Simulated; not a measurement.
**SnO$_{2}$: band-structure calculation**

System: SnO$_{2}$ (P4₂/mnm, 6 atoms in the cell).
Method: DFT r2SCAN, scalar-relativistic, plane waves, PAW, no spin polarisation.

The structure derives from a Materials Project entry. Figures and captions count atoms from 1; the log counts them from 0 in places.

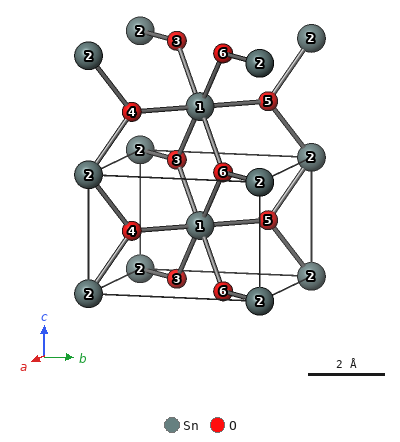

**Figure 1.** The structure (ball-and-stick view of the cell of the calculation, repeated 1 × 1 × 2, seen slightly off an axis; atoms are numbered from 1 in the order of the input). Near neighbours in the crystal (not all of them lie inside the picture): Sn has 6 O at 2.06 to 2.07 Å; O has 3 Sn at 2.06 to 2.07 Å.

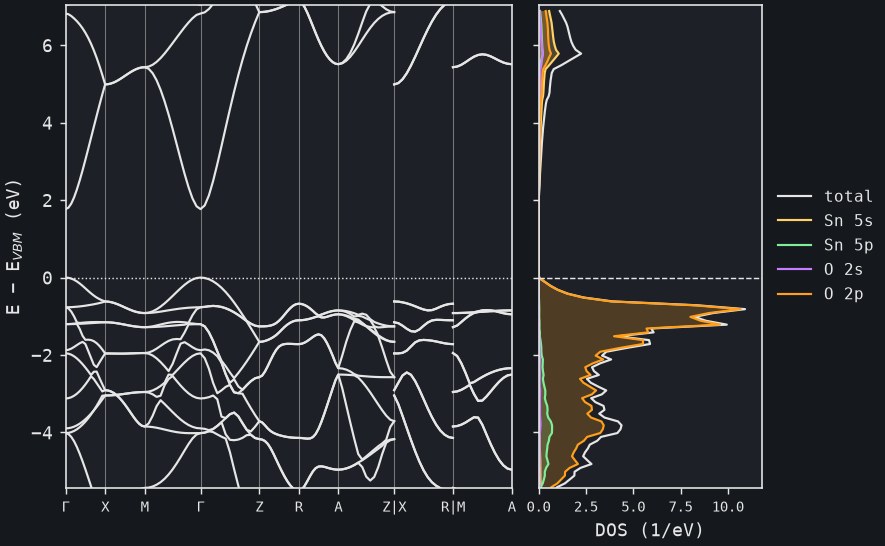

**Figure 2.** Band structure along Γ–X–M–Γ–Z–R–A–Z|X–R|M–A and density of states (projected on Löwdin-orthogonalised atomic shells), with energies from the valence-band top. There is a gap of 1.77 eV on this path, direct, at Γ.

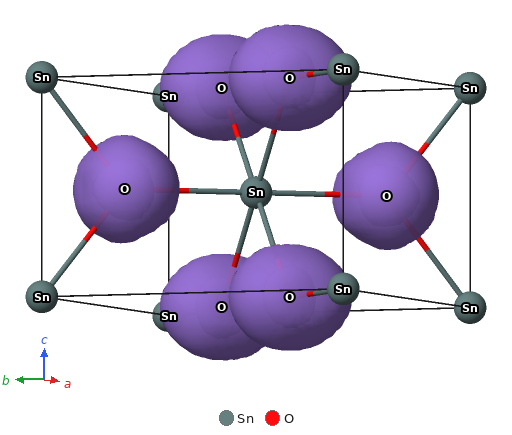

**Figure 3.** Isosurface of the ELF at 0.75 (purple), seen at an oblique angle. Only the valence region is drawn (cores and ρ < 0.01 e/Å³ removed). Sticks mark near contacts. The outline is the cell set on symmetry axes. Profiles from the grid: Sn–O (2.06 Å): the ELF is about 0.25 at the midpoint. The plotted fields are those of the smooth pseudo-waves, so they aren't physical inside the PAW spheres.

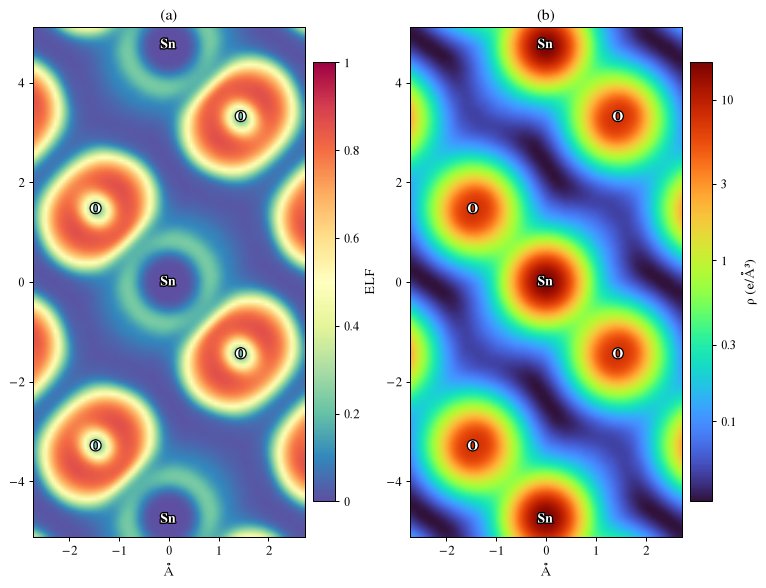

**Figure 4.** (a) ELF; (b) valence electron density on the (001) plane of the conventional cell. Sn–O (2.06 Å): the density is about 0.65 e/Å³ at the midpoint; the ELF is about 0.25 at the midpoint. Away from the nuclei the density in this plane falls to 0.03 e/Å³ at its lowest.

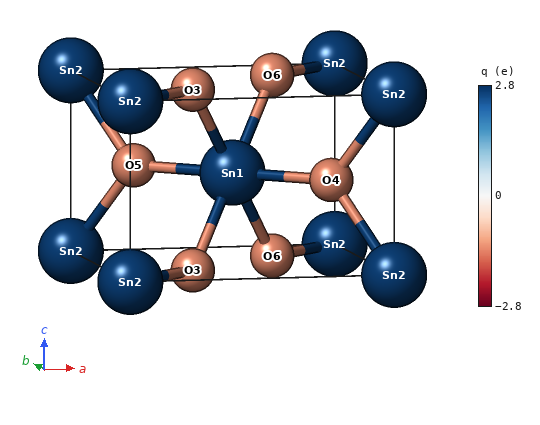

**Figure 5.** Bader charges, as the colour of each atom (ball-and-stick view of the cell of the calculation, seen slightly off an axis; atoms are numbered from 1 in the order of the input). By element: Sn +2.62 and O −1.31 e.

The input that produced these results follows, with the program's output.

### The input
```yaml
crystal:
  lattice:
    - [4.7598181113, 0.0, 0.0]
    - [0.0, 4.7600576172, 0.0]
    - [0.0, 0.0, 3.2007107588]
  atoms:
    - { symbol: Sn, position: [0.5, 0.5, 0.5] }
    - { symbol: Sn, position: [0.0, 0.0, 0.0] }
    - { symbol: O, position: [0.3058623565, 0.3059582269, 0.0] }
    - { symbol: O, position: [0.8058623565, 0.1940417731, 0.5] }
    - { symbol: O, position: [0.1941376435, 0.8059582269, 0.5] }
    - { symbol: O, position: [0.6941376435, 0.6940417731, 0.0] }
basis:
  ecutwfc: 500
kpoints:
  mp_grid: { grid: [6, 6, 8] }
  band_path:
    path:
      - [[0.0, 0.0, 0.0], [0.0, 0.50001258, 0.0], [0.49998742, 0.50001258, 0.0], [0.0, 0.0, 0.0], [0.0, 0.0, 0.5], [0.0, 0.50001258, 0.5], [0.49998742, 0.50001258, 0.5], [0.0, 0.0, 0.5]]
      - [[0.0, 0.50001258, 0.0], [0.0, 0.50001258, 0.5]]
      - [[0.49998742, 0.50001258, 0.0], [0.49998742, 0.50001258, 0.5]]
    npoints: 14
hamiltonian:
  xc: r2scan
scf:
  occupations: { method: gaussian, width: 0.02 }
  n_extra_bands: 15
output:
  forces: true
  stress: true
  eigenvalues: true
  populations: true
  dos: { projected: true, de: 0.02, nscf_kmesh: { grid: [9, 9, 12] } }
  bader: true
  write_density: true
  write_potential: true
  elf: true
  volumetric_format: npy
```

Command:
```bash
dft run input.yaml --threads 1 --pin off --max-ram 2560MiB --backend cpu --events-out ev --progress --plain --runs-dir out
```

### Output
```
scf.n_extra_bands = 15 over 26 filled bands (N_el = 52.0): the run solves 41 bands
Engine: dft, x86_64-unknown-linux-gnu
Pseudopotentials: kind: paw
Pseudopotential: Sn, paw, valence charge 14, recommended cutoff 500 eV (meta_gga), Sn.paw
Pseudopotential: O, paw, valence charge 6, recommended cutoff 500 eV (meta_gga), O.paw
Functional definition: r2SCAN
  parameter k0 = 0.174
  parameter k1 = 0.065
  parameter a1 = 4.9479
  exchange = r2scan_x(k0 = k0, k1 = k1, a1 = a1)
  correlation = r2scan_c
Crystal: 6 atoms, lattice volume = 72.519 Å³
Basis set: ecut = 500 eV, 1867 PW (Γ), exchange–correlation on 144×144×96 points (64 copies of the dense FFT grid, shifted against one another)
Bands: 41, of which v1, the nominal top of the filled ones, is band 26 counted from 1 (25 counted from 0)
Symmetry: 8 space group operations
Space group: Pnnm (ITA 58), of the structure as read, at distance tolerance 4.2e-5 Å
k-points: 80 of 288
Non-local potential: Sn, projectors of the file, l = 0: 2, l = 1: 2, l = 2: 2, l = 3: 2
Non-local potential: O, projectors of the file, l = 0: 2, l = 1: 2, l = 2: 1
PAW form: soft (Blöchl's): semilocal exchange-correlation on the pseudo side does not see the compensation charge
PAW frozen core: Sn, regenerated for the run's functional (the file was generated under x = pbe(κ = 0.804, μ = 0.2195149727645171), c = pbe(β = 0.06672455060314922))
PAW frozen core: O, regenerated for the run's functional (the file was generated under x = pbe(κ = 0.804, μ = 0.2195149727645171), c = pbe(β = 0.06672455060314922))
PAW one-centre angular grid: Sn, 590 points (default); XC on 249 of its mesh's 2787 points in the sphere
PAW one-centre angular grid: O, 302 points (default); XC on 160 Gauss nodes
Initial density: superposition of atomic densities (neutral atoms: chi_scale 0, normalization atom), corrected by the library's trained network
Initial wavefunctions: pseudopotential atomic-orbital guess
Functional: x = r2scan, c = r2scan; τ floored in thin density (d = 2e-4 eV/Å³)
SCF iter   1: F=—  HF=-14352.325556 eV  |F-HF|=—  |Δ(HF+E_count)|=         —  Δρ=1.03e-2  dr2=5.60e-2  dr2_τ=2.69e-1  ethr=1.77e-3  ⟨swp⟩=5.7  Hψ=14220  notcnv=0  defer=284
preconditioner: auto → Resta (q_TF=auto, 2.581 Å⁻¹)  ε∞=2.6  [insulator: Δε(μ)=1.817 eV  Ē_g=24.741 eV  σ=0.020 eV  W_gap=1.00  n_scr=18 (ndim 8)  ℏωp=31.4 eV  f_vac=0.030  D(μ)=0.00/eV (n_scr^D=0)  ε∞_Penn≈2.6]
SCF iter   2: F=—  HF=-14352.428587 eV  |F-HF|=—  |Δ(HF+E_count)|=   1.03e-1  Δρ=6.02e-3  dr2=1.36e-2  dr2_τ=1.06e-3  ethr=1.08e-4  ⟨swp⟩=2.4  Hψ=5602  notcnv=0  defer=831
SCF iter   3: F=—  HF=-14352.427923 eV  |F-HF|=—  |Δ(HF+E_count)|=   6.64e-4  Δρ=9.47e-4  dr2=5.96e-4  dr2_τ=1.19e-4  ethr=2.61e-5  ⟨swp⟩=2.0  Hψ=2818  notcnv=0  defer=831
SCF iter   4: F=—  HF=-14352.427958 eV  |F-HF|=—  |Δ(HF+E_count)|=   3.47e-5  Δρ=2.89e-4  dr2=4.29e-5  dr2_τ=4.38e-6  ethr=1.15e-6  ⟨swp⟩=2.1  Hψ=3659  notcnv=0  defer=831
SCF iter   5: F=—  HF=-14352.427960 eV  |F-HF|=—  |Δ(HF+E_count)|=   2.07e-6  Δρ=7.93e-5  dr2=5.51e-6  dr2_τ=3.34e-7  ethr=8.26e-8  ⟨swp⟩=2.1  Hψ=3693  notcnv=0  defer=831
SCF iter   6: F=—  HF=-14352.427959 eV  |F-HF|=—  |Δ(HF+E_count)|=   5.01e-7  Δρ=3.88e-5  dr2=1.20e-6  dr2_τ=3.66e-8  ethr=1.06e-8  ⟨swp⟩=2.5  Hψ=4467  notcnv=0  defer=831
SCF iter   7: F=-14352.427959 eV  HF=-14352.427959 eV  |F-HF|=6.92e-9  |Δ(HF+E_count)|=   2.70e-7  Δρ=4.54e-6  dr2=1.46e-8  dr2_τ=7.51e-10  ethr=1.92e-10  ⟨swp⟩=14.8  Hψ=26959  notcnv=0
SCF 1 converged in 7 iterations: F = -14352.427959 eV  dr2 = 1.46e-8
  greatest PAW one-centre occupation: 0.996 electrons in one spin orbital (limit 2), on the Sn atom at site 0 (counted from 0), in its partial waves of l = 2
NSCF: frozen V_eff on 129 k-points
NSCF: frozen V_eff on 175 k-points
SCF converged after 7 iterations
Free energy (F): -14352.427959 eV
Harris-Foulkes:  -14352.427959 eV  (|F-HF|=6.92e-9)
Internal energy: -14352.427959 eV  (E = F + TS)
E sigma→0 (E₀):  -14352.427959 eV
Fermi energy:    9.765328 eV
--- Per-component energies (eV) ---
  E_band       = -164.923271
  E_kinetic    = 1085.749525
  E_local      = -2885.504156  (includes V_loc(G=0)·N_el)
  E_nonlocal   = 131.541853
  E_hartree    = 1502.071807
  E_xc         = -1035.812920
  E_vxc        = -622.681738  (∫ρ·V_xc dr)
  E_paw        = -8986.294600  (= ΣΔE_a)
  E_vpaw       = -917.475682  (= ΣTr[D̂ρ^β])
  E_aug_tail   = 0.003908  (compensation charges beyond the density's cutoff)
  E_vtau       = 39.297020  (kinetic-family band-sum trace: ∫τ·v_τ [+ j·A + Jᵃ·Aᵃ] dr)
  E_ewald      = -4165.526253
  E_core_change = 1.342876  (= ΣΔE_core)
  E_smearing   = -0.000000  (= −TS)
  E_closure    = -0.000000  (closes the sum)
  Σ components = -14352.427959   (vs F -14352.427959, Δ=0.00e0)
--- Forces (eV/Å), atoms counted from 1 ---
  atom   1  Sn     0.00000000     0.00000000    -0.00000000
  atom   2  Sn     0.00000000    -0.00000000     0.00000000
  atom   3  O      0.00005723    -0.00027171     0.00000000
  atom   4  O      0.00005723     0.00027171     0.00000000
  atom   5  O     -0.00005723    -0.00027171    -0.00000000
  atom   6  O     -0.00005723     0.00027171    -0.00000000
  max |Σ_I F_I| component: 1.58e-30 eV/Å
--- Stress (GPa, compression-positive) ---
        0.003048      -0.000000       0.000000
       -0.000000       0.002830       0.000000
        0.000000       0.000000       0.008005
  P = ⅓ Tr σ = 0.0046 GPa (0.046 kbar)
--- Band table (eV; the first three rows and the last of 80) ---
  k-point 0: bands = ["-12.8773", "-11.9924", "-11.7005", "-11.6828", "-11.6828", "-11.6292", "-11.5583", "-11.4745", "-11.4415", "-11.4415", "-10.8096", "-9.1442", "-9.1440", "-7.1851", "0.8339", "4.8628", "4.8643", "4.9859", "5.7586", "6.9242", "7.0042", "7.6777", "7.6779", "8.1139", "8.1140", "8.8812", "10.6494", "15.7007", "15.9300", "15.9306", "20.0161", "20.3352", "21.9557", "21.9573", "22.3179", "22.3579", "25.2020", "26.3630", "28.8226", "29.4667", "29.4794"]
  k-point 1: bands = ["-12.8009", "-11.8911", "-11.8639", "-11.8639", "-11.6735", "-11.6490", "-11.5523", "-11.4749", "-11.4617", "-11.4617", "-10.7393", "-8.8694", "-8.8693", "-7.3111", "0.8373", "4.8598", "5.0067", "5.0081", "5.8621", "5.9547", "6.9005", "7.1140", "7.1142", "8.1465", "8.1466", "8.7500", "11.5865", "16.0258", "16.5887", "16.5892", "19.1358", "21.1734", "21.8956", "21.8972", "22.1146", "22.2878", "24.9086", "25.3166", "27.3063", "27.3082", "29.8524"]
  k-point 2: bands = ["-12.5976", "-12.2149", "-12.2149", "-11.7552", "-11.6323", "-11.6021", "-11.5364", "-11.4985", "-11.4985", "-11.4773", "-10.4731", "-8.2922", "-8.2921", "-7.6987", "0.8975", "4.3758", "4.6906", "5.3506", "5.3514", "6.1093", "6.1099", "6.1638", "6.4297", "8.0413", "8.0416", "8.3793", "13.2278", "16.5100", "18.0628", "18.0632", "18.5051", "21.4613", "21.6664", "21.6680", "21.9901", "22.2323", "23.9491", "24.5128", "25.6986", "25.6999", "28.7776"]
  k-point 79: bands = ["-12.6089", "-12.6089", "-12.0929", "-12.0929", "-11.5485", "-11.5485", "-11.4914", "-11.4914", "-11.4518", "-11.4518", "-8.9726", "-8.9726", "-7.6350", "-7.6350", "1.0341", "1.0341", "3.9191", "3.9191", "6.3757", "6.3757", "6.5409", "6.5409", "7.9321", "7.9321", "8.0323", "8.0323", "14.3918", "14.3918", "18.5318", "18.5318", "20.7767", "20.7767", "20.9241", "20.9241", "22.8727", "22.8727", "24.9831", "24.9831", "25.6762", "25.6762", "27.6223"]
--- Löwdin populations: 6 sites ---
  site symbol       q [e]
     0     Sn     12.1618
     1     Sn     12.1618
     2      O      6.8494
     3      O      6.8494
     4      O      6.8494
     5      O      6.8494
  spilling = 0.005360 (of n_electrons = 52.000000)
--- Bader charges: 6 sites ---
  site symbol  charge [e]  shift [e]
     0     Sn      2.6226     0.0162
     1     Sn      2.6226     0.0162
     2      O     -1.3113     0.0081
     3      O     -1.3113     0.0081
     4      O     -1.3113     0.0081
     5      O     -1.3113     0.0081
  estimated error of the sums over rays = 2.8e-4 e
```

### File populations.tsv
```
# site	symbol	l	j	q
# orbitals = lowdin
# n_electrons = 52.000000
# spilling = 0.005360
0	Sn	0_5S	-	0.819739
0	Sn	1_5P	-	1.349134
0	Sn	2_4D	-	9.992964
1	Sn	0_5S	-	0.819739
1	Sn	1_5P	-	1.349134
1	Sn	2_4D	-	9.992964
2	O	0_2S	-	1.724008
2	O	1_2P	-	5.125396
3	O	0_2S	-	1.724008
3	O	1_2P	-	5.125396
4	O	0_2S	-	1.724008
4	O	1_2P	-	5.125396
5	O	0_2S	-	1.724008
5	O	1_2P	-	5.125396
```

### Summary

- outcome: converged
- space group (tolerance 0.01 Å): P4₂/mnm (136)
- electrons treated: 52
- free energy: −14352.4280 eV
- Fermi energy: 9.765 eV
- gap on the k-point mesh: 1.77 eV
- gap on the band path: 1.77 eV
- pressure: 0.00 GPa
- largest force (length of the vector): under 0.001 eV/Å
- hardware: 1 thread of Intel Xeon (Granite Rapids), 176 GiB of memory available, shared host
- wall time: 2.2 min
- peak memory: 0.74 GiB
